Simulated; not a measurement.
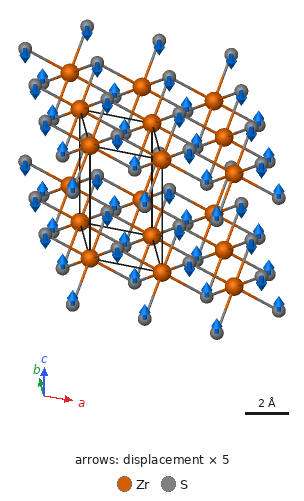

A relaxation of solid ZrS$_{2}$ (set up in P-3m1). The starting structure is drawn; blue arrows show the displacements (the part carried along by the change of the cell is left out), 5 times their true length.

Style: ball-and-stick. Shown: the cell of the calculation, repeated 2 × 2 × 1 with one cell outlined, from a free direction.

Computed with DFT PBE, scalar-relativistic, plane waves, PAW.

Input file:
```yaml
crystal:
  lattice:
    - [3.6913825498, 0.0, 0.0]
    - [-1.8456912749, 3.1968310632, 0.0]
    - [0.0, 0.0, 6.04107701]
  atoms:
    - { symbol: Zr, position: [0.0, 0.0, 0.0] }
    - { symbol: S, position: [0.66666667, 0.33333333, 0.76209003] }
    - { symbol: S, position: [0.33333333, 0.66666667, 0.23790997] }
basis:
  ecutwfc: 420
kpoints:
  mp_grid: { grid: [12, 12, 6] }
hamiltonian:
  xc: pbe
scf:
  occupations: { method: gaussian, width: 0.02 }
output:
  forces: true
  stress: true
  eigenvalues: true
relax:
  adjacent_minimum: "off"
  f_tol: 0.005
  max_steps: 80
  cell: { stress_tol: 0.05 }
```

Launched with:
```bash
dft run input.yaml --threads 1 --pin off --max-ram 2560MiB --backend cpu --events-out ev --progress --plain --runs-dir out
```

Question: Which element moves most?

Answer: Sulfur: up to 0.16 Å, against 0.00 Å for zirconium.

Question: What did the optimiser do to the structure, and how much energy did it gain?

Answer: The energy falls by 16.3 meV per cell of the calculation in 7 accepted moves (9 points after the start). The largest force component goes from 0.046 to 0.00071 eV/Å. The pressure goes from 0.47 to 0.00 GPa. At 2 points the geometry stayed and the basis and grid were re-selected for the new cell (energy shift of 1.3 meV per cell of the calculation at most each time). The largest moves relative to the cell, 0.16 Å, are those of S2 and S3. S2 goes along +c. Zr stays in place. Cell: a = b 3.691 → 3.685 Å (−0.2 %), c 6.041 → 6.758 Å (+11.9 %). Volume +11.5 %. The space group stays P-3m1 (No. 164).
